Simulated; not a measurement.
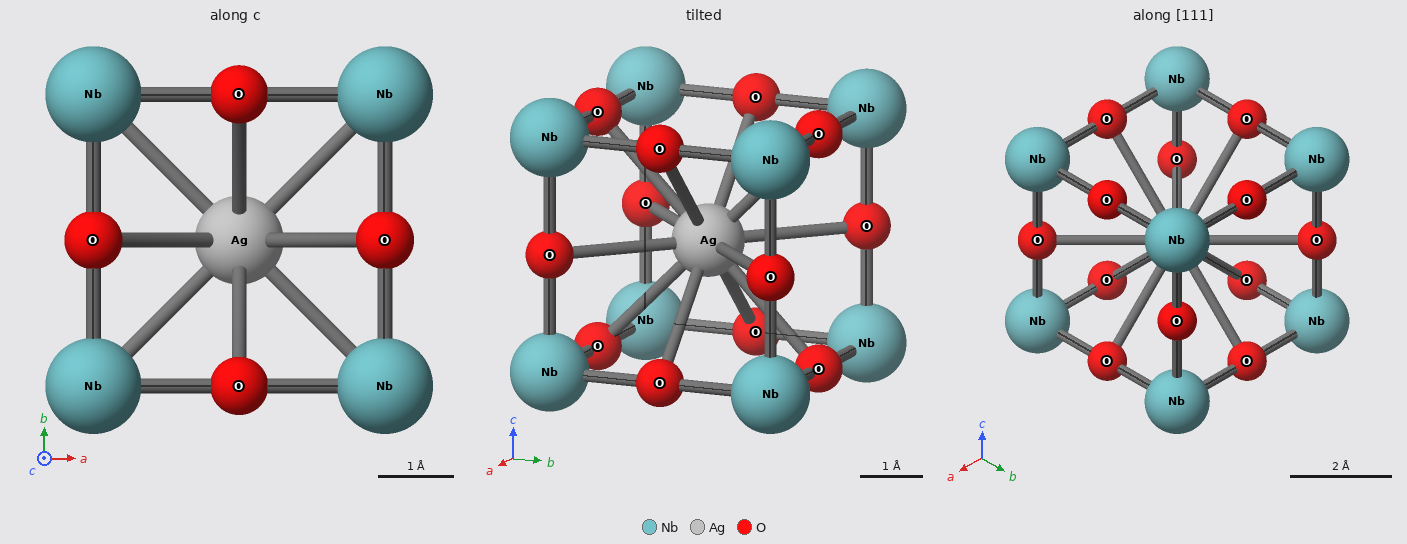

Structure drawing (ball-and-stick), viewed along the c axis, slightly off an axis and along [111]. The lines enclose the conventional unit cell; boundary atoms appear with their images.

The box has a = 3.92 Å, b = 3.92 Å, c = 3.92 Å, α = 90.00°, β = 90.00°, γ = 90.00°.

> What is the chemical formula?

NbAgO3. The cell holds 1 Nb, 1 Ag, 3 O, counting shared atoms by their share.

> What does the coordination shell of Ag look like?

Each Ag has twelve O in a cuboctahedral arrangement at about 2.8 Å. Some metal-metal contacts may not be counted.

> What kind of network do the bonds form?

The bonds build a three-dimensional framework.

Origin of the cell: a structure listed in the Materials Project. The cell was then strained or its atoms displaced on purpose. It was run through an electronic-structure code as a DFT input.

At this level of theory the cell isn't at rest (compressed, at 7 GPa), so its distances can differ from those at equilibrium, the more so the softer the solid.

Time and hardware: the r2SCAN single point behind this (5 atoms in its input) took 8.6 s of wall time on one thread of AMD EPYC 7R43 (Zen 3). The host was shared with other jobs. The program was a development build.
